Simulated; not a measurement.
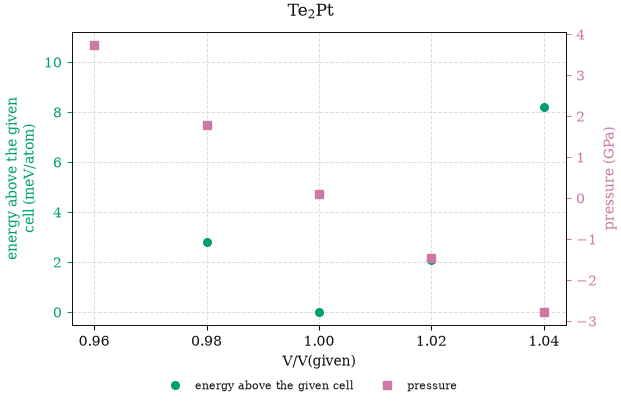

**Figure.** Energy above the given cell and pressure against V/V(given) for Te₂Pt, space group P-3m1 (No. 164).

V(given) is 23.39 Å³/atom.

The energy above the given cell is 10.69 meV/atom at V/V(given) 0.96 and 8.20 meV/atom at 1.04; the lowest computed point is at V/V(given) 1.00 (0.00 meV/atom), and no other minimum shows. The pressure falls from 3.74 GPa at V/V(given) 0.96 to −2.78 GPa at 1.04, and changes sign near 1.00. The bulk modulus is 79.7 GPa. The bulk modulus pressure slope is 4.37. The gap on the k mesh is 0 eV.

How it was computed, with an electronic-structure code: plane-wave density functional theory, PAW datasets, Gaussian smearing 0.05 eV: equation of state, the given zero-pressure cell scaled in volume with shape and atoms relaxed (as far as symmetry leaves them free). Level: revPBE with D3(BJ), no spin polarisation. The state reached is without moments.

- exact exchange fraction: 0
- fraction rule: fixed
- exchange screening: 0 1/Å
- wave cutoff: 420 eV
- k mesh: 8×8×6

Cell as given: a = 4.034 Å, b = 4.034 Å, c = 4.980 Å, α = 90.00°, β = 90.00°, γ = 120.00°; 3 atoms.

Limits of the calculation: no spin-orbit coupling, which matters for these elements.

Input of one of the runs behind the figure:
```
crystal:
  lattice:
    - [4.0244520978, 0.0, 0.0]
    - [-2.0122260489, 3.485277753, 0.0]
    - [0.0, 0.0, 5.0029782299]
  atoms:
    - { symbol: Te, position: [0.3333333333, 0.6666666667, 0.2698247811] }
    - { symbol: Te, position: [0.6666666667, 0.3333333333, 0.7301752189] }
    - { symbol: Pt, position: [0.0, 0.0, 0.0] }
basis:
  ecutwfc: 420
  ecutrho_ratio: 4
kpoints:
  mp_grid: { grid: [8, 8, 6] }
hamiltonian:
  xc: revpbe
  dispersion: d3bj
scf:
  occupations: { method: gaussian, width: 0.05 }
output:
  forces: true
  stress: true
  eigenvalues: true
relax:
  f_tol: 0.01
  max_steps: 40
  cell: { stress_tol: 0.1, fix: [volume] }
```

Run as:
```bash
dft run input.yaml --threads 4 --pin off --max-ram 8192MiB --backend cpu --events-out ev --progress --plain --runs-dir out
```

Cost: 5 of the runs behind this (inputs of 3 atoms) took 5.4 to 6.7 s of wall time each (median 5.7 s), on 4 threads of Arm Neoverse V2. The hosts were shared, and the program was a development build.
